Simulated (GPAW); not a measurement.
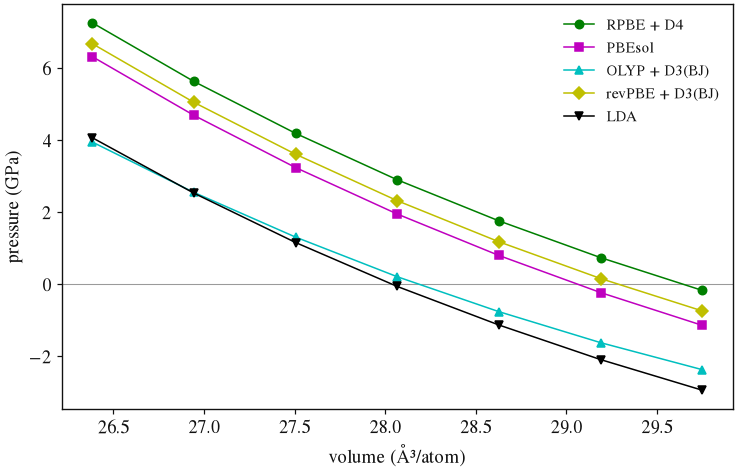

The figure shows the pressure against volume, with one curve for each functional, for HgSe (space group F-43m).

Computed with GPAW 26.7.0: PAW DFT in plane waves, on a grid or in atomic orbitals, no spin polarisation; energies at scaled volumes of the given cell, shape and fractions fixed, counted from the fit's minimum, third-order Birch-Murnaghan fit. All runs: no spin polarisation.

k mesh 6×6×6; occupations Fermi–Dirac; smearing width 0.05 eV; wave cutoff 600 eV.

Settings that differ: RPBE + D4: potentials GPAW-PAW-data-sets-(gpaw-data-1.2.1); PBEsol: potentials PAW-data-sets-made-by gpaw-setup-for-the-functional; OLYP + D3(BJ): potentials PAW-data-sets-made-by gpaw-setup-for-the-functional; revPBE + D3(BJ): potentials GPAW-PAW-data-sets-(gpaw-data-1.2.1); LDA: potentials PAW-data-sets-made-by gpaw-setup-for-the-functional.

The numbers behind the figure:

RPBE + D4:
```json
{"volume (Å³/atom)": "26.38", "pressure (GPa)": "7.26"}
{"volume (Å³/atom)": "26.94", "pressure (GPa)": "5.63"}
{"volume (Å³/atom)": "27.51", "pressure (GPa)": "4.19"}
{"volume (Å³/atom)": "28.07", "pressure (GPa)": "2.90"}
{"volume (Å³/atom)": "28.63", "pressure (GPa)": "1.76"}
{"volume (Å³/atom)": "29.19", "pressure (GPa)": "0.74"}
{"volume (Å³/atom)": "29.75", "pressure (GPa)": "-0.17"}
```

PBEsol:
```json
{"volume (Å³/atom)": "26.38", "pressure (GPa)": "6.32"}
{"volume (Å³/atom)": "26.94", "pressure (GPa)": "4.69"}
{"volume (Å³/atom)": "27.51", "pressure (GPa)": "3.24"}
{"volume (Å³/atom)": "28.07", "pressure (GPa)": "1.95"}
{"volume (Å³/atom)": "28.63", "pressure (GPa)": "0.80"}
{"volume (Å³/atom)": "29.19", "pressure (GPa)": "-0.23"}
{"volume (Å³/atom)": "29.75", "pressure (GPa)": "-1.14"}
```

OLYP + D3(BJ):
```json
{"volume (Å³/atom)": "26.38", "pressure (GPa)": "3.95"}
{"volume (Å³/atom)": "26.94", "pressure (GPa)": "2.55"}
{"volume (Å³/atom)": "27.51", "pressure (GPa)": "1.31"}
{"volume (Å³/atom)": "28.07", "pressure (GPa)": "0.21"}
{"volume (Å³/atom)": "28.63", "pressure (GPa)": "-0.76"}
{"volume (Å³/atom)": "29.19", "pressure (GPa)": "-1.62"}
{"volume (Å³/atom)": "29.75", "pressure (GPa)": "-2.37"}
```

revPBE + D3(BJ):
```json
{"volume (Å³/atom)": "26.38", "pressure (GPa)": "6.68"}
{"volume (Å³/atom)": "26.94", "pressure (GPa)": "5.05"}
{"volume (Å³/atom)": "27.51", "pressure (GPa)": "3.61"}
{"volume (Å³/atom)": "28.07", "pressure (GPa)": "2.32"}
{"volume (Å³/atom)": "28.63", "pressure (GPa)": "1.18"}
{"volume (Å³/atom)": "29.19", "pressure (GPa)": "0.16"}
{"volume (Å³/atom)": "29.75", "pressure (GPa)": "-0.74"}
```

LDA:
```json
{"volume (Å³/atom)": "26.38", "pressure (GPa)": "4.07"}
{"volume (Å³/atom)": "26.94", "pressure (GPa)": "2.53"}
{"volume (Å³/atom)": "27.51", "pressure (GPa)": "1.16"}
{"volume (Å³/atom)": "28.07", "pressure (GPa)": "-0.06"}
{"volume (Å³/atom)": "28.63", "pressure (GPa)": "-1.13"}
{"volume (Å³/atom)": "29.19", "pressure (GPa)": "-2.09"}
{"volume (Å³/atom)": "29.75", "pressure (GPa)": "-2.94"}
```

Limits of the calculation: the fit and the printed pressures may not fully agree, or the minimum may lie near the end of the range (RPBE + D4); spin-orbit coupling left out, heavy elements.

Wall-clock times with 2 atoms in the input: revPBE+D3(BJ) equation of state, 36 s; LDA equation of state, 72 s; PBEsol equation of state, 75 s; RPBE+D4 equation of state, 76 s; OLYP+D3(BJ) equation of state, 80 s. They ran on one thread of Arm Neoverse V1 or Intel Xeon 6975P-C (Granite Rapids). Each time covers all that its run computed. The hosts were shared, so the times are rough.
